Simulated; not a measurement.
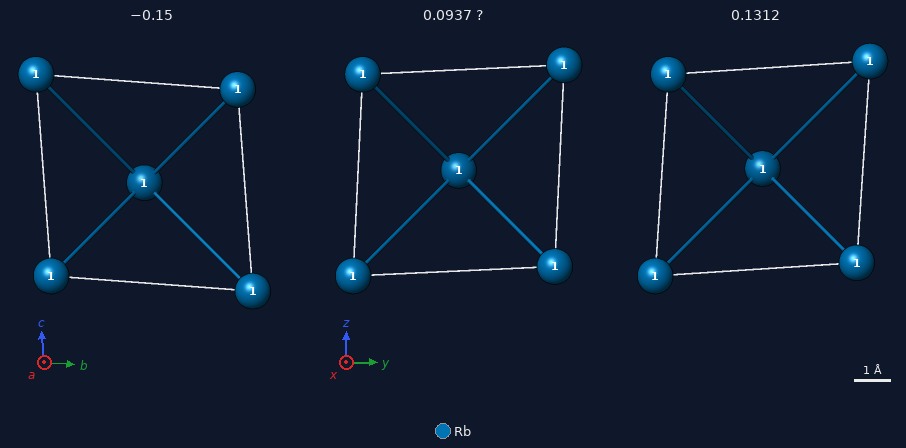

Energy scan for crystalline Rb (Im-3m), in which the cell is strained in shear in the yz plane, with the atoms kept at their fractional coordinates. x, y and z are the Cartesian axes of the input. The picture is a ball-and-stick view of the conventional cell (2 times the calculation's cell), seen along the a axis. Lengths and directions refer to the drawn axes.

Level of theory: DFT PBEsol, scalar-relativistic, plane waves, PAW. (plane-wave cutoff 420 eV; k-point mesh 12 × 12 × 12; occupations gaussian; smearing width 0.15 eV; no spin polarisation). Energies (free energies at the smearing named) are counted from the cell as listed in its source, which wasn't relaxed.

```tsv
engineering shear strain	energy change (meV/atom)
−0.1500	11.8
−0.0750	2.9
0.0000	0.0
0.0187	0.2
0.0375	0.7
0.0562	1.6
0.0937	?
0.1125	6.6
0.1312	9.0
```

One row is withheld. What is its energy?

Answer. A straight line between the two neighbours gives 4.9 meV/atom. A cubic through the four nearest rows (0.0375, 0.0562, 0.1125, 0.1312) gives, with Lagrange weights, (−0.2012)(0.7) + (0.5018)(1.6) + (1.0009)(6.6) + (−0.3015)(9.0) = 4.6 meV/atom. The calculation gives 4.6 meV/atom, so the cubic is right to the digits shown and the straight line 0.3 meV/atom too high, as the curve bends upwards here.

The whole profile:

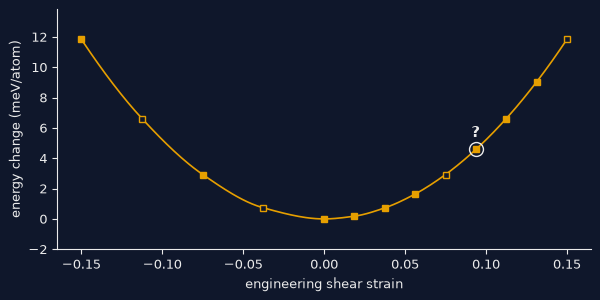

Timing: 9 of the runs behind this (PBEsol single point) took 5 to 17 s of wall time each (median 12 s), on one thread of Arm Neoverse V1. Launch command: `dft run input.yaml --threads 1 --pin off --max-ram 2560MiB --backend cpu --events-out ev --progress --plain --runs-dir out`. The hosts were shared with other jobs. The program was a development build.
